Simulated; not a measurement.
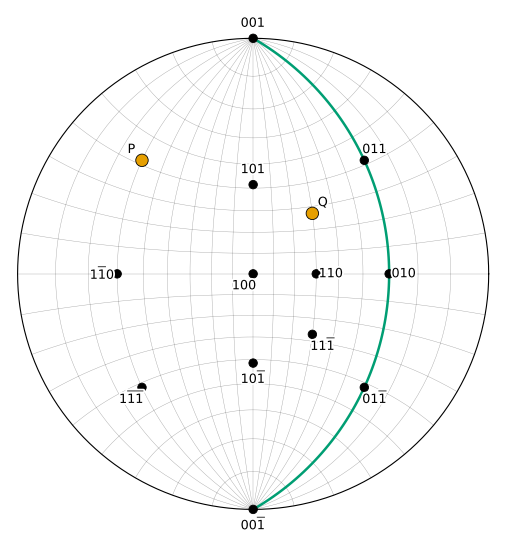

For YSi₂, the input geometry of an electronic-structure calculation (not necessarily at equilibrium): stereographic projection of plane normals (upper hemisphere) centred on (1 0 0). The drawing is computed from the coordinates (standard cell, symmetry found to 0.002 Å).

a = 4.075 Å, b = 4.075 Å, c = 3.990 Å, α = 90.00°, β = 90.00°, γ = 120.00°.

Index the poles marked P, Q.

Answer. P is (1 −1 1), in four indices (1 −1 0 1), 68.0° from the centre; Q is (1 1 1), in four indices (1 1 −2 1), 39.5° from the centre.

Which zone does the coloured great circle trace?

Answer. The zone [1 0 0]: its poles satisfy h = 0.

What is the angle between the normals of (0 0 −1) and (1 −1 0), and what are their d_hkl = 1/|g|?

Answer. 90.0°; d = 3.990 Å and 3.529 Å.

Run time: the run behind this (3 atoms in its input) needed 28 s of wall time on one thread (processor not recorded). The program was a development build.
